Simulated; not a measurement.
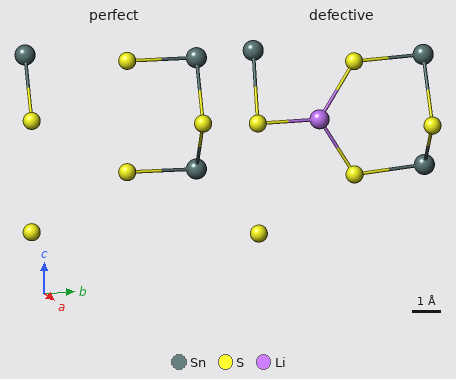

Left: perfect SnS. Right: the same region with one point defect, after relaxing the atoms in a supercell of 48 sites. The picture is a ball-and-stick view of the atoms within 4.6 Å of one point, in a slice 3.4 Å thick across the line of sight, seen slightly off an axis.

These are results of an electronic-structure code, DFT PBE, scalar-relativistic, plane waves, PAW, not measurements. Settings: plane-wave cutoff 420 eV; k-point mesh 2 × 2 × 2; occupations gaussian; smearing width 0.02 eV; collinear spin. The cell is small and the k-mesh coarse, so the numbers are rough. The axes drawn are those of the host's conventional cell.

### What kind of defect was made?

An extra lithium atom is put between the host's atoms (an interstitial).

The charge state of the cell is 0.

### What does the relaxation do around it?

The Li atom starts with 3 S at 2.23 to 2.65 Å, 2 Sn at 2.34 Å around its place and ends with 3 S at 2.32 to 2.48 Å, 2 Sn at 2.71 Å. Of the host's atoms, a tin atom moves furthest from its site, by 0.41 Å. The Li atom itself moves 0.12 Å from where it was put. Relaxing the atoms from the host's sites lowers the energy by 1.08 eV. At a tolerance of 0.02 Å the relaxed supercell has space group Cm.

Wall times, where recorded: PBE single point (48 atoms), 51 s on 4 threads of Arm Neoverse V1; PBE relaxation (49 atoms), 27 min on 4 threads of Intel Xeon at 2.8 GHz (Skylake/Cascade Lake). This isn't a like-for-like benchmark. The machines were shared with other jobs. The program was a development build.
